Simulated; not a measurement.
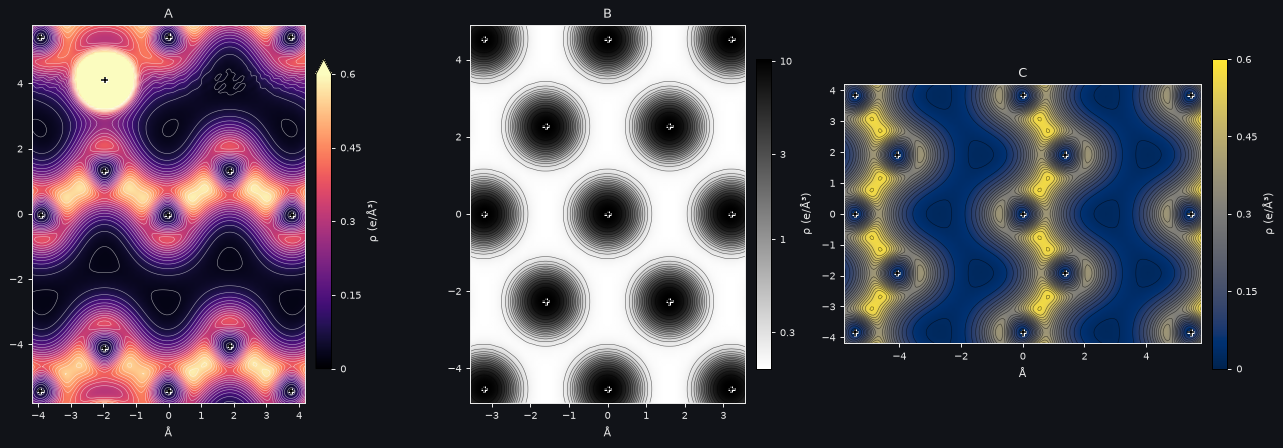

The valence pseudo-density of 3 systems, each on a plane through atoms (crosses mark nuclei in the plane).

These are results of an electronic-structure code, DFT PBEsol, scalar-relativistic, plane waves, PAW, not measurements.

System 1: Si, the (101) plane of the conventional cell. Space group Fd-3m; a cell that goes back to a database of computed crystals (as listed there, or changed since), not necessarily the ambient phase.

```
Si
1.0
     5.43383    0.00000    0.00000
     0.00000    5.43383    0.00000
     0.00000    0.00000    5.43383
Si
8
Cartesian
  1.3585 1.3585 1.3585
  4.0754 4.0754 1.3585
  4.0754 1.3585 4.0754
  1.3585 4.0754 4.0754
  0.0000 0.0000 0.0000
  2.7169 2.7169 0.0000
  2.7169 0.0000 2.7169
  0.0000 2.7169 2.7169
```

System 2: Ti, the (101) plane of the conventional cell. Space group Im-3m; computed without spin polarisation.

System 3: CoSi$_{16}$ (cell with a defect), the (011̄) plane of the calculation cell. Spin-polarised.

```
Si Co
1.0
     0.00000    5.43383   -5.43383
     5.43383    5.43383    0.00000
     5.43383    0.00000   -5.43383
Si Co
16 1
Cartesian
  1.3878 1.3948 -1.3802
  4.0457 4.0545 -1.3772
  1.3864 4.0525 -4.0373
  4.0605 6.8134 -4.0529
  4.1099 1.3267 -4.1058
  6.7908 4.0791 -4.0458
  4.0566 4.0823 -6.7823
  6.7909 6.8166 -6.7849
  5.4278 5.4471 -2.6924
  2.7658 2.6776 -2.7548
  5.4285 8.1729 -5.4193
  2.6999 5.4467 -5.4185
  8.1410 5.4173 -5.4459
  5.4553 2.7276 -5.4476
  8.1463 8.1620 -8.1352
  5.4538 5.4176 -8.1380
  5.4957 10.8153 -5.4869
```

Which map belongs to which system?

Answer. Panel A is system 3, CoSi$_{16}$: the plane holds Si and Co. Si–Si (2.33 Å): ρ is about 0.57 e/Å³ halfway. Panel B is system 2, Ti: the plane holds Ti. Ti–Ti (2.78 Å): ρ at the midpoint is about 0.2 e/Å³. Panel C is system 1, Si: the plane holds Si. Si–Si (2.35 Å): ρ at the midpoint is about 0.56 e/Å³.

Wall times: PBEsol cell relaxation (2 runs), 1.1 to 13 s each on 1 to 4 threads; PBEsol relaxation (17 atoms), 2.9 min on 4 threads. They ran on Arm Neoverse V1. Launch command of the longest: `dft run input.yaml --threads 4 --pin off --max-ram 10240MiB --backend cpu --events-out ev --progress --plain --runs-dir out`. Each time covers all that its run computed. The hosts were shared, and the program was a development build.
